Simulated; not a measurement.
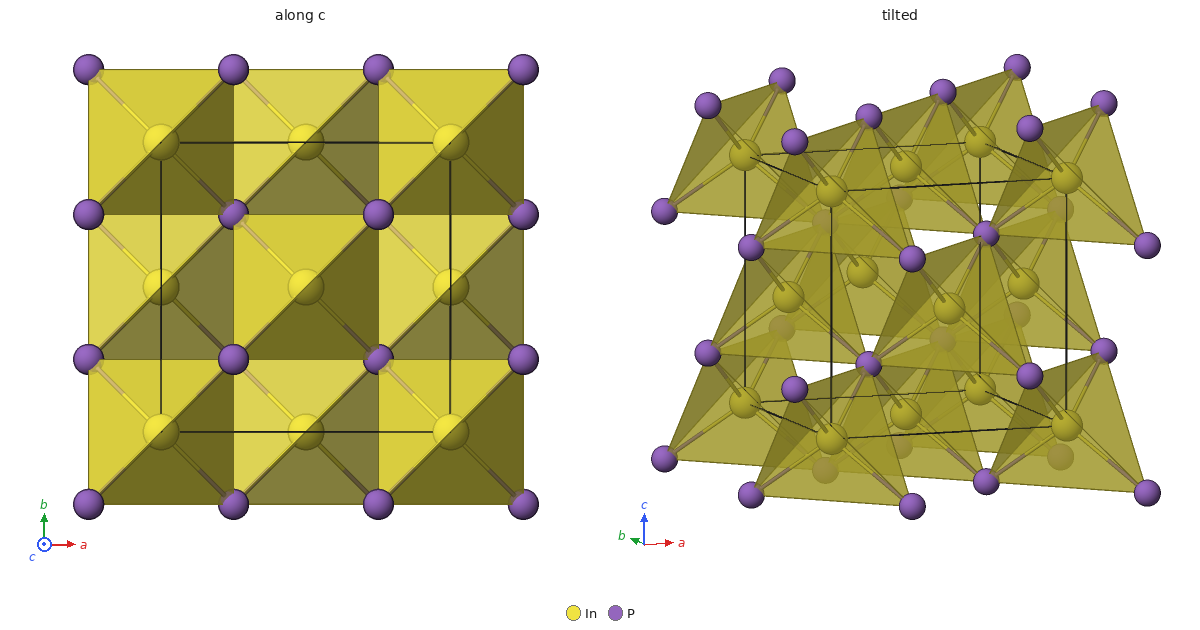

View along the c axis and slightly off an axis, drawn as a polyhedral model. The parallelepiped is the conventional unit cell. Some atoms of the next cells are drawn as well.

InP, space group F-43m (No. 216), a = 5.96 Å, b = 5.96 Å, c = 5.96 Å, α = 90.00°, β = 90.00°, γ = 90.00°.

Calculation details: DFT PBE, scalar-relativistic, plane waves, PAW; E_cut = 420 eV, k-points about 0.23 Å⁻¹ apart, Gaussian smearing of 0.05 eV, no spin polarisation.

Question: Does it come out as a metal, or with a gap?

Answer: A semiconductor at this level, with a gap of 0.44 eV on the k-mesh (the true edges may lie between mesh points, so the gap can be somewhat smaller).

Origin of the cell: a structure as deposited in the Crystallography Open Database. The cell was then strained or its atoms displaced on purpose. The atoms were relaxed in a fixed cell with DFT PBE, scalar-relativistic, plane waves, PAW.

The PBE relaxation behind this (2 atoms in its input) took 49 s of wall time on one thread of Arm Neoverse V2, with a peak memory of 0.51 GiB. The host was shared, and the program was a development build.
